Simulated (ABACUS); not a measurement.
**Geometry relaxation, with input and output: Bi (part 1 of 2)**

System: Bi (R-3m, 2 atoms in the cell).
Method: Kohn-Sham DFT of a periodic cell, PBE, SG15 ONCV 1.2 PBE, no spin polarisation (ABACUS 3.10.1).

The structure derives from an entry of the Crystallography Open Database.

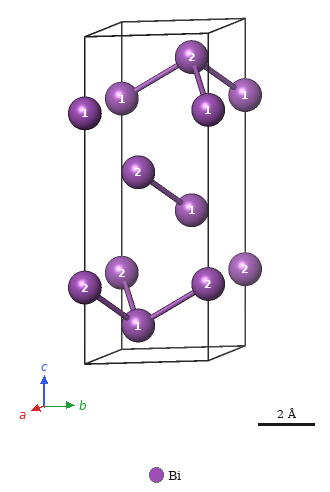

**Figure 1.** The input geometry (ball-and-stick view of the cell 3 times as large as that of the calculation, set on its symmetry axes, seen slightly off an axis; atoms are numbered from 1 in the order of the input).

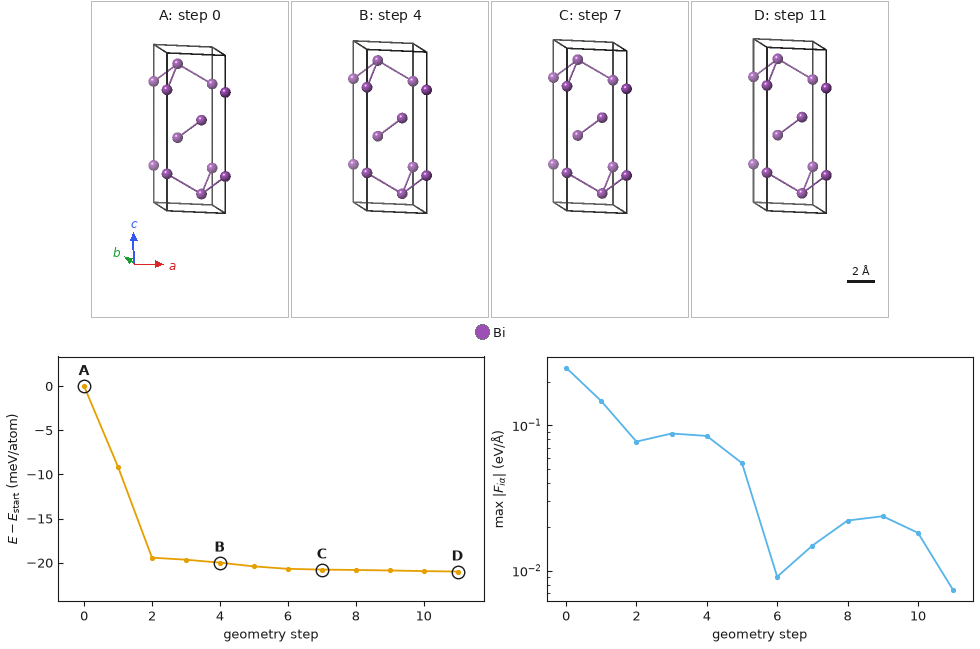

**Figure 2.** Frames of the relaxation (ball-and-stick view of the cell 3 times as large as that of the calculation, set on its symmetry axes, seen slightly off an axis) above the curves, on which the letters mark them (steps are counted from 0).

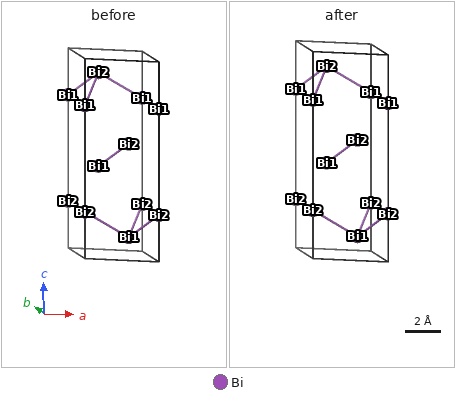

**Figure 3.** Before (left) and after (right) the relaxation, at one scale (ball-and-stick view of the cell 3 times as large as that of the calculation, set on its symmetry axes, seen slightly off an axis). The energy falls by 21.0 meV per atom in 11 geometry steps. The largest force component goes from 0.25 to 0.0073 eV/Å. Pressure: 3.09 GPa at the start and 0.07 GPa at the end. The largest moves relative to the cell, 0.009 Å, are those of Bi1 and Bi2. The volume changes by +6.8 %, with a = b 4.535 → 4.606 Å (+1.6 %), c 11.814 → 12.231 Å (+3.5 %). Among the contacts that change: Bi1–Bi2 3.064 → 3.119 Å. The space group stays R-3m (No. 166). (Atoms are counted from 1 in the order of the input.)

The input that produced these results follows, with the program's output.

The input:
```python
"""Relaxation by an ASE optimiser with ABACUS as a small file-based calculator."""
import re
import subprocess
import spglib
from ase import Atoms
import numpy as np
from ase.calculators.calculator import Calculator, all_changes
from ase.filters import FrechetCellFilter
from ase.io import read
from ase.optimize import BFGS
from ase.stress import full_3x3_to_voigt_6_stress
from ase.units import Bohr, GPa

atoms = read("Bi.cif")
cell, frac, numbers = spglib.standardize_cell((atoms.cell[:], atoms.get_scaled_positions(), atoms.numbers), to_primitive=True, symprec=1e-4)
atoms = Atoms(numbers=numbers, cell=cell, scaled_positions=frac, pbc=True)  # the primitive cell
atoms = atoms[(-atoms.numbers).argsort(kind="stable")]  # ABACUS lists atoms element by element
pseudo = {'Bi': 'Bi_ONCV_PBE-1.2.upf'}
orbital = {'Bi': 'Bi_confined-atom_8au_2s2p2d.orb'}
magmoms = None
kmesh = [6, 6, 6]
params = {
    'suffix': 'Bi',
    'calculation': 'scf',
    'basis_type': 'lcao',
    'pseudo_dir': './',
    'orbital_dir': './',
    'symmetry': 1,
    'dft_functional': 'pbe',
    'ecutwfc': 100,
    'pseudo_rcut': 10,
    'nspin': 1,
    'nbands': 19,
    'ks_solver': 'genelpa',
    'smearing_method': 'fd',
    'smearing_sigma': 0.00367493,
    'scf_thr': 1e-07,
    'scf_nmax': 100,
    'mixing_type': 'broyden',
    'mixing_beta': 0.7,
    'cal_force': 1,
    'cal_stress': 1,
    'out_mul': 1,
}


def write_input(atoms):
    symbols = atoms.get_chemical_symbols()
    elements = list(dict.fromkeys(symbols))
    lines = ["ATOMIC_SPECIES"] + [f"{e} {atoms.get_masses()[symbols.index(e)]:.4f} {pseudo[e]}" for e in elements]
    if orbital:
        lines += ["", "NUMERICAL_ORBITAL"] + [orbital[e] for e in elements]
    lines += ["", "LATTICE_CONSTANT", f"{1 / Bohr:.10f}", "", "LATTICE_VECTORS"]
    lines += [" ".join(f"{x:.10f}" for x in v) for v in atoms.cell]
    lines += ["", "ATOMIC_POSITIONS", "Direct"]
    for e in elements:
        lines += ["", e, "0.0", str(symbols.count(e))]
        for i, p in enumerate(atoms.get_scaled_positions(wrap=False)):
            if symbols[i] == e:
                mag = "" if magmoms is None else " mag " + " ".join(str(x) for x in (magmoms[i] if isinstance(magmoms[i], list) else [magmoms[i]]))
                lines.append(" ".join(f"{x:.10f}" for x in p) + " 1 1 1" + mag)
    open("STRU", "w").write("\n".join(lines) + "\n")
    open("KPT", "w").write("K_POINTS\n0\nGamma\n%d %d %d 0 0 0\n" % tuple(kmesh))
    open("INPUT", "w").write("INPUT_PARAMETERS\n" + "".join(f"{k:<20s}{v}\n" for k, v in params.items()))


class Abacus(Calculator):
    implemented_properties = ["energy", "free_energy", "forces", "stress"]

    def calculate(self, atoms=None, properties=("energy",), system_changes=all_changes):
        super().calculate(atoms, properties, system_changes)
        write_input(self.atoms)
        subprocess.run(['mpirun', '-np', '4', 'abacus'], check=True)
        log = open("OUT.Bi/running_scf.log").read()
        if "charge density convergence is achieved" not in log:
            raise RuntimeError("SCF not converged")
        rows = lambda title, n: np.array([l.split()[-3:] for l in log.split(title)[-1].split("\n")[2:2 + n]], float)
        energy = float(re.findall(r"FINAL_ETOT_IS (\S+)", log)[-1])
        stress = -rows("TOTAL-STRESS", 3) / 10 * GPa  # ABACUS prints kbar, compression positive
        self.results = dict(energy=energy, free_energy=energy, forces=rows("TOTAL-FORCE", len(self.atoms)), stress=full_3x3_to_voigt_6_stress(stress))


atoms.calc = Abacus()
opt = BFGS(FrechetCellFilter(atoms), logfile="opt.log", trajectory="relax.traj")
print("optimiser converged:", opt.run(fmax=0.03, steps=60))
```

File Bi.cif:
```
data_Bi
_cell_length_a 4.53500000
_cell_length_b 4.53500000
_cell_length_c 11.81400000
_cell_angle_alpha 90.00000000
_cell_angle_beta 90.00000000
_cell_angle_gamma 120.00000000
_space_group_name_H-M_alt 'R-3m'
_space_group_name_Hall '-R 3 2"'
_space_group_IT_number 166
loop_
_space_group_symop_operation_xyz
'x,y,z'
'-x,-y,-z'
'-y,x-y,z'
'y,-x+y,-z'
'-x+y,-x,z'
'x-y,x,-z'
'y,x,-z'
'-y,-x,z'
'x-y,-y,-z'
'-x+y,y,z'
'-x,-x+y,-z'
'x,x-y,z'
'x+2/3,y+1/3,z+1/3'
'-x+2/3,-y+1/3,-z+1/3'
'-y+2/3,x-y+1/3,z+1/3'
'y+2/3,-x+y+1/3,-z+1/3'
'-x+y+2/3,-x+1/3,z+1/3'
'x-y+2/3,x+1/3,-z+1/3'
'y+2/3,x+1/3,-z+1/3'
'-y+2/3,-x+1/3,z+1/3'
'x-y+2/3,-y+1/3,-z+1/3'
'-x+y+2/3,y+1/3,z+1/3'
'-x+2/3,-x+y+1/3,-z+1/3'
'x+2/3,x-y+1/3,z+1/3'
'x+1/3,y+2/3,z+2/3'
'-x+1/3,-y+2/3,-z+2/3'
'-y+1/3,x-y+2/3,z+2/3'
'y+1/3,-x+y+2/3,-z+2/3'
'-x+y+1/3,-x+2/3,z+2/3'
'x-y+1/3,x+2/3,-z+2/3'
'y+1/3,x+2/3,-z+2/3'
'-y+1/3,-x+2/3,z+2/3'
'x-y+1/3,-y+2/3,-z+2/3'
'-x+y+1/3,y+2/3,z+2/3'
'-x+1/3,-x+y+2/3,-z+2/3'
'x+1/3,x-y+2/3,z+2/3'
loop_
_atom_site_label
_atom_site_type_symbol
_atom_site_symmetry_multiplicity
_atom_site_Wyckoff_symbol
_atom_site_fract_x
_atom_site_fract_y
_atom_site_fract_z
_atom_site_occupancy
Bi1 Bi 6 c 0.0000000000 0.0000000000 0.7660000000 1
```

File INPUT:
```
INPUT_PARAMETERS
suffix              Bi
calculation         scf
basis_type          lcao
pseudo_dir          ./
orbital_dir         ./
symmetry            1
dft_functional      pbe
ecutwfc             100
pseudo_rcut         10
nspin               1
nbands              19
ks_solver           genelpa
smearing_method     fd
smearing_sigma      0.00367493
scf_thr             1e-07
scf_nmax            100
mixing_type         broyden
mixing_beta         0.7
cal_force           1
cal_stress          1
out_mul             1
```

File STRU:
```
ATOMIC_SPECIES
Bi 208.9804 Bi_ONCV_PBE-1.2.upf

NUMERICAL_ORBITAL
Bi_confined-atom_8au_2s2p2d.orb

LATTICE_CONSTANT
1.8897261258

LATTICE_VECTORS
2.3029616196 1.3296155110 4.0769410992
-2.3029616196 1.3296155110 4.0769410992
0.0000000000 -2.6592310221 4.0769410992

ATOMIC_POSITIONS
Direct

Bi
0.0
2
0.7667059117 0.7667059117 0.7667059117 1 1 1
0.2332940883 0.2332940883 0.2332940883 1 1 1
```

File KPT:
```
K_POINTS
0
Gamma
6 6 6 0 0 0
```

Run as:
```bash
OMP_NUM_THREADS=1 python run_abacus.py > log
```

Log:
```
ABACUS v3.10.1

               Atomic-orbital Based Ab-initio Computation at UStc

 ------------------------------------------------------------------------------------

 READING GENERAL INFORMATION
                           global_out_dir = OUT.Bi/
                           global_in_card = INPUT
                               pseudo_dir = ./
                              orbital_dir = ./
                                    DSIZE = 4
                                    GSIZE = 1

 READING UNITCELL INFORMATION
                                    ntype = 1
                  lattice constant (Bohr) = 1.88973
              lattice constant (Angstrom) = 1

 READING ATOM TYPE 1
                               atom label = Bi
                      L=0, number of zeta = 2
                      L=1, number of zeta = 2
                      L=2, number of zeta = 2
             number of atom for this type = 2

                        TOTAL ATOM NUMBER = 2
DIRECT COORDINATES
    atom                   x                   y                   z     mag                  vx                  vy                  vz
taud_Bi1            0.7667059117        0.7667059117        0.7667059117  0.0000        0.0000000000        0.0000000000        0.0000000000
taud_Bi2            0.2332940883        0.2332940883        0.2332940883  0.0000        0.0000000000        0.0000000000        0.0000000000

                          Volume (Bohr^3) = 505.47
                             Volume (A^3) = 74.9028

 Lattice vectors: (Cartesian coordinate: in unit of a_0)
             +2.30296            +1.32962            +4.07694
             -2.30296            +1.32962            +4.07694
                   +0            -2.65923            +4.07694
 Reciprocal vectors: (Cartesian coordinate: in unit of 2 pi/a_0)
            +0.217112            +0.12535          +0.0817606
            -0.217112            +0.12535          +0.0817606
                   +0           -0.250699          +0.0817606
 The esolver type has been set to : ksdft_lcao

                PAO radial cut off (Bohr) = 10

 Read in pseudopotential file is Bi_ONCV_PBE-1.2.upf
                     pseudopotential type = NC
          exchange-correlation functional = PBE
                 nonlocal core correction = 0
                        valence electrons = 15
                                     lmax = 3
                           number of zeta = 0
                     number of projectors = 8
                           L of projector = 0
                           L of projector = 0
                           L of projector = 1
                           L of projector = 1
                           L of projector = 2
                           L of projector = 2
                           L of projector = 3
                           L of projector = 3
     initial pseudo atomic orbital number = 0

 SETUP THE ELECTRONS NUMBER
            electron number of element Bi = 15
      total electron number of element Bi = 30
            AUTOSET number of electrons:  = 30
                           occupied bands = 15
                                   NLOCAL = 36
                                   NBANDS = 19
                                   NBANDS = 19
                                   NLOCAL = 36

%%%%%%%%%%%%%%%%%%%%%%%%%%%%%%%%%%%%%%%%%%%%%%%%%%%%%%%%%%%%%%%%%%%%%%%%%%%%%%%%%%%%%%%%%%%%%%%%%%%%%%%%%%
 Warning: the number of valence electrons in pseudopotential > 5 for Bi: [Xe] 4f14 5d10 6s2 6p3
 Pseudopotentials with additional electrons can yield (more) accurate outcomes, but may be less efficient.
 If you're confident that your chosen pseudopotential is appropriate, you can safely ignore this warning.
%%%%%%%%%%%%%%%%%%%%%%%%%%%%%%%%%%%%%%%%%%%%%%%%%%%%%%%%%%%%%%%%%%%%%%%%%%%%%%%%%%%%%%%%%%%%%%%%%%%%%%%%%%

 SETUP THE PLANE WAVE BASIS
 energy cutoff for charge/potential (unit:Ry) = 400
            fft grid for charge/potential = [ 60, 60, 60 ]
                        fft grid division = [ 3, 3, 3 ]
        big fft grid for charge/potential = [ 20, 20, 20 ]
                                     nbxx = 2000
                                     nrxx = 54000

 SETUP PLANE WAVES FOR CHARGE/POTENTIAL
                    number of plane waves = 68299
                         number of sticks = 2245

 PARALLEL PW FOR CHARGE/POTENTIAL
     PROC   COLUMNS(POT)             PW
        1            561          17074
        2            561          17075
        3            562          17076
        4            561          17074
 --------------- sum -------------------
        4           2245          68299
                            number of |g| = 4490
                                  max |g| = 36.1804
                                  min |g| = 0.0601632

----------- Double Check Mixing Parameters Begin ------------
mixing_type: broyden
mixing_beta: 0.7
mixing_gg0: 1
mixing_gg0_min: 0.1
mixing_ndim: 8
----------- Double Check Mixing Parameters End ------------

 LATTICE VECTORS: (CARTESIAN COORDINATE: IN UNIT OF A0)
             +2.30296            +1.32962            +4.07694
             -2.30296            +1.32962            +4.07694
                   +0            -2.65923            +4.07694
                       right hand lattice = 1
                                   NORM_A = 4.86754
                                   NORM_B = 4.86754
                                   NORM_C = 4.86754
                           ALPHA (DEGREE) = 56.4748
                           BETA  (DEGREE) = 56.4748
                           GAMMA (DEGREE) = 56.4748

 The lattice vectors have been changed (STRU_SIMPLE.cif)

(for optimal symmetric configuration:)
                             BRAVAIS TYPE = 7
                     BRAVAIS LATTICE NAME = 07. Rhombohedral (Trigonal) cell
                                    ibrav = 7
                                    IBRAV = 7
                                  BRAVAIS = TRIGONAL (RHOMBOEDRIC) CELL
                       LATTICE CONSTANT A = 4.86754
                               COS(ALPHA) = 0.552303
Original cell was already a primitive cell.
                        ROTATION MATRICES = 12
              PURE POINT GROUP OPERATIONS = 12
                   SPACE GROUP OPERATIONS = 12
                                       C2 = 3
                                       C3 = 2
                                       C4 = 0
                                       C6 = 0
                                       S1 = 3
                                       S3 = 0
                                       S4 = 0
                                       S6 = 2
                              POINT GROUP = D_3d
                                       C2 = 3
                                       C3 = 2
                                       C4 = 0
                                       C6 = 0
                                       S1 = 3
                                       S3 = 0
                                       S4 = 0
                                       S6 = 2
               POINT GROUP IN SPACE GROUP = D_3d

 SETUP K-POINTS
                                    nspin = 1
                   Input type of k points = Monkhorst-Pack(Gamma)
                                   nkstot = 216
                       right hand lattice = 1
(for reciprocal lattice: )
                             BRAVAIS TYPE = 7
                     BRAVAIS LATTICE NAME = 07. Rhombohedral (Trigonal) cell
                                    ibrav = 7
                       right hand lattice = 1
(for k-lattice: )
                             BRAVAIS TYPE = 7
                     BRAVAIS LATTICE NAME = 07. Rhombohedral (Trigonal) cell
                                    ibrav = 7
                       right hand lattice = 1
                        ROTATION MATRICES = 12
                               nkstot_ibz = 32
K-POINTS REDUCTION ACCORDING TO SYMMETRY
     IBZ    DIRECT_X    DIRECT_Y    DIRECT_Z  WEIGHT  ibz2bz
       1  0.00000000  0.00000000  0.00000000  0.0046       0
       2  0.16666667  0.00000000  0.00000000  0.0278       1
       3  0.33333333  0.00000000  0.00000000  0.0278       2
       4  0.50000000  0.00000000  0.00000000  0.0139       3
       5  0.16666667  0.16666667  0.00000000  0.0278       7
       6  0.33333333  0.16666667  0.00000000  0.0556       8
       7  0.50000000  0.16666667  0.00000000  0.0556       9
       8 -0.16666667  0.33333333  0.00000000  0.0556      10
       9 -0.16666667  0.16666667  0.00000000  0.0278      11
      10  0.33333333  0.33333333  0.00000000  0.0278      14
      11  0.50000000  0.33333333  0.00000000  0.0556      15
      12 -0.33333333  0.33333333  0.00000000  0.0278      16
      13  0.50000000  0.50000000  0.00000000  0.0139      21
      14  0.16666667  0.16666667  0.16666667  0.0093      43
      15  0.33333333  0.16666667  0.16666667  0.0278      44
      16  0.50000000  0.16666667  0.16666667  0.0278      45
      17 -0.33333333  0.16666667  0.16666667  0.0278      46
      18 -0.16666667  0.16666667  0.16666667  0.0278      47
      19  0.33333333  0.33333333  0.16666667  0.0278      50
      20  0.50000000  0.33333333  0.16666667  0.0556      51
      21 -0.33333333  0.16666667  0.33333333  0.0556      52
      22 -0.16666667  0.33333333  0.16666667  0.0556      53
      23  0.50000000  0.50000000  0.16666667  0.0278      57
      24  0.50000000  0.33333333 -0.16666667  0.0556      58
      25 -0.16666667  0.50000000  0.16666667  0.0278      59
      26  0.33333333  0.33333333 -0.16666667  0.0278      64
      27  0.33333333  0.33333333  0.33333333  0.0093      86
      28  0.50000000  0.33333333  0.33333333  0.0278      87
      29 -0.33333333  0.33333333  0.33333333  0.0278      88
      30  0.50000000  0.50000000  0.33333333  0.0278      93
[... 2 further k points ...]

                               nkstot now = 32
[... K-POINTS DIRECT COORDINATES: 32 rows ...]

           k-point number in this process = 32
       minimum distributed K point number = 32
[... stars of the k points ...]

[... K-POINTS CARTESIAN COORDINATES: 32 rows ...]

[... K-POINTS DIRECT COORDINATES: 32 rows ...]

 SETUP PLANE WAVES FOR WAVE FUNCTIONS
     energy cutoff for wavefunc (unit:Ry) = 100
              fft grid for wave functions = [ 60, 60, 60 ]
                    number of plane waves = 10317
                         number of sticks = 633

 PARALLEL PW FOR WAVE FUNCTIONS
     PROC   COLUMNS(POT)             PW
        1            158           2579
        2            159           2581
        3            158           2579
        4            158           2578
 --------------- sum -------------------
        4            633          10317

 SET NONLOCAL PSEUDOPOTENTIAL PROJECTORS
 max number of nonlocal projetors among all species is 8

 -------------------------------------------
 SELF-CONSISTENT
 -------------------------------------------
```
